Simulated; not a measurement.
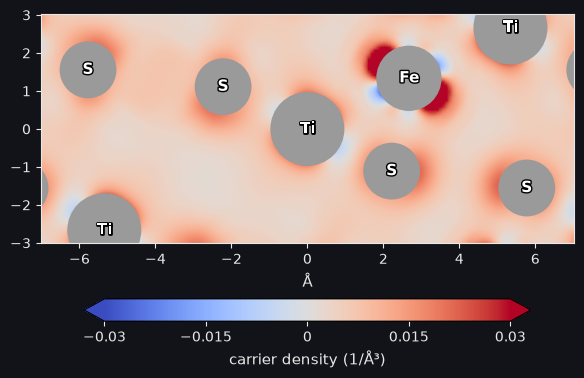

The picture shows: Ti2FeS4. Where the hole sits when 0.2 electron is taken from the 7-atom cell of the calculation (uniform compensating background, atoms fixed); the change of density for each carrier, counted positive where the carrier is: a map on the (010) plane of the conventional cell, with grey discs over the atomic cores. Cores are masked to 1.0 Å (Ti), 0.9 Å (Fe) and 0.7 Å (S).

Space group C2/m; not relaxed (largest force 0.7 eV/Å); the calculation finds a residual pressure of about −5 GPa at this fixed cell; spin-polarised.

Level of theory: DFT PBE, scalar-relativistic, plane waves, PAW.

In a PAW calculation such maps are meaningful between the atoms, not at the nuclei.

Q: Describe the change of density.

A: Summed over atomic cells sized by the Bader volumes, the hole divides as S about 65 %, Ti about 20 % and Fe about 15 %; these cells fill 15 % (Ti), 10 % (Fe) and 75 % (S) of the volume, so no element is strongly preferred.
Over the whole cell, outside the cores, it is densest at the edge of the masked core of Fe.
The counter-flow of charge adds up to under 0.1 e for each carrier.
These are shares of the net change, screening included; the states that take the carrier can be more concentrated.
The cell's moment goes from 2.34 to 2.50 μB.

Run times: 87 s (hole) and 87 s (base cell), on 2 threads of Arm Neoverse V2 (shared host).
